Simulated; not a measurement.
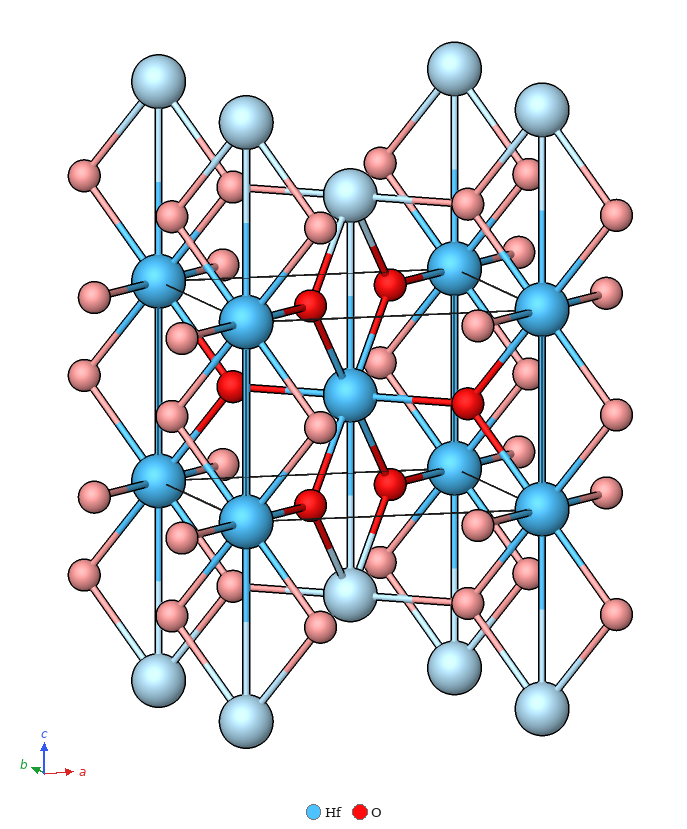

Ball-and-stick drawing of the structure, looking slightly off an axis. The lines enclose the unit cell; boundary atoms appear with their images. Neighbours across the faces are drawn wherever a bond reaches them, in fainter colours.

HfO2, a = 4.936 Å, b = 4.838 Å, c = 3.220 Å, α = 90.00°, β = 90.00°, γ = 90.00°. Strictly the space group is Pnnm (No. 58, within 0.01 Å). It is a distorted form of a primitive tetragonal structure, space group P4_2/mnm (No. 136) within 0.25 Å: rutile. Its origin is a structure listed in the Materials Project. The cell was then strained or its atoms displaced on purpose. A calculation with the program used it as input.

This one geometry was computed with an electronic-structure code (DFT, plane waves, PAW) at three levels of theory: PBE, HSE06 and r2SCAN. It was relaxed with r2SCAN and then strained.

**Which level gives the highest pressure at this volume, and what does that say about its equilibrium volume?**

Highest: PBE (0.9 GPa), which points to the largest equilibrium volume. Lowest, with the smallest volume: HSE06 (-3.8 GPa) and r2SCAN (-4.1 GPa). Levels within 0.5 GPa of each other can't be told apart.

**How does the band gap change with the level of theory?**

PBE: a gap of 3.91 eV, direct; r2SCAN: a gap of 4.46 eV, direct; HSE06: a gap of 5.56 eV, direct.

**Collect the results in a table.**

| level | cutoff (eV) | k-mesh of the run's cell | gap (eV) | pressure (GPa) |
| --- | --- | --- | --- | --- |
| PBE | 420 | 6×6×8 | 3.91 | 0.9 |
| HSE06 | 420 | 4×4×4 | 5.56 | -3.8 |
| r2SCAN | 500 | 6×6×8 | 4.46 | -4.1 |

Gaps are taken on the k-mesh, the band path or extra points of each run.

Wall times with 6 atoms in the input: PBE single point, 1.6 s; r2SCAN single point, 3.1 s; HSE06 single point, 30 s. They ran on 4 threads of AMD EPYC 9R45 (Zen 5). Launch command: `dft run input.yaml --threads 4 --pin off --max-ram 4608MiB --backend cpu --events-out ev --progress --plain --runs-dir out`. This isn't a like-for-like benchmark. The hosts were shared, and the program was a development build.
